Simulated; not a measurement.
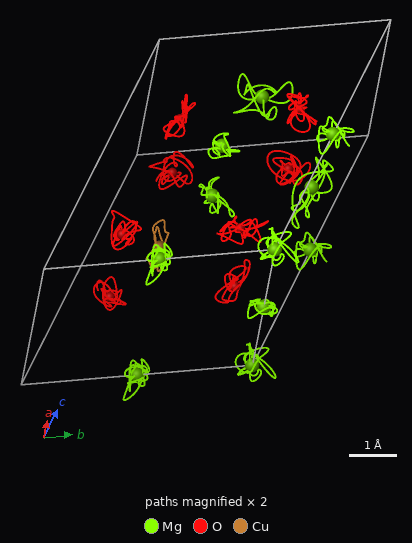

Molecular dynamics of MgO with an interstitial Cu (17 atoms in the cell), 450 fs long. Lines trace each atom's path, in the colour of its element; spheres stand at the starting positions. The excursions are magnified 2 times. Seen from a free direction in the reduced simulation cell.

All numbers below come from DFT PBEsol, scalar-relativistic, plane waves, PAW. Run with plane-wave cutoff 420 eV; k-point mesh 2 × 2 × 2; Fermi-Dirac smearing 0.05 eV; spin collinear; low-accuracy preset; constant energy (NVE); velocities drawn for 2400 K; time step 1.5 fs.

How do the atoms move?

Root-mean-square distances from the starting positions over the second half, with the common drift of all atoms taken out: Cu 0.20 Å, Mg 0.17 Å, O 0.16 Å. That is small against the typical shortest distance between atoms in the first frame, about 1.9 Å: the atoms vibrate about their sites and the arrangement holds. Over the second half the temperature averages 1187 K (spread ±146 K). The first frame carries almost no forces, so kinetic energy first flows into potential energy: the temperature drops from 2400 to 672 K within 13.5 fs, and without a thermostat its mean stays below the start. The potential energy in the second half lies on average 149 meV per atom above the first frame.

Limits of the set-up: the k-point mesh may be coarse for a cell with partly filled bands; the program's low-accuracy preset was used; the periodic images lie only 5.5 Å apart, so the values are limited by the cell's size.

The run took 15 min on 2 threads of Arm Neoverse V1, with other jobs on the host, peak memory 0.52 GiB.

PAW datasets: the set soft_1.
